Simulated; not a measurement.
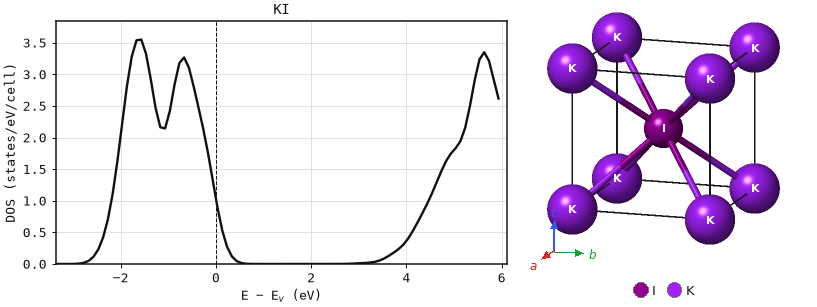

Density of states, beside the structure. Energies are counted from the top of the valence band. The DOS curve is built from the levels of the k mesh with Gaussians 0.55 eV wide, which also blur the band edges; ripples of that width can come from the mesh.

The material is CsCl-type KI, space group Pm-3m, 2 atoms in the cell; cubic a = 4.291 Å.

PBEsol, all-electron LAPW, no spin polarisation, no spin-orbit coupling, 6×6×6 k mesh, Fermi-Dirac smearing of 0.1 eV.

Is there a gap at the Fermi level, and how wide?

There is a gap; over the k points computed it is 3.19 eV (indirect; the smallest direct gap on the k mesh is 3.55 eV).

Spin-orbit coupling is left out, which matters for I. LDA, GGA and most meta-GGA functionals understate gaps. The usual form of KI is rocksalt.

Time and hardware: the PBEsol band structure behind this (2 atoms in its input) took 6.1 s (wall time) on one thread of Arm Neoverse V1, with a peak memory of 0.24 GiB. The host was shared, and the program was a development build.
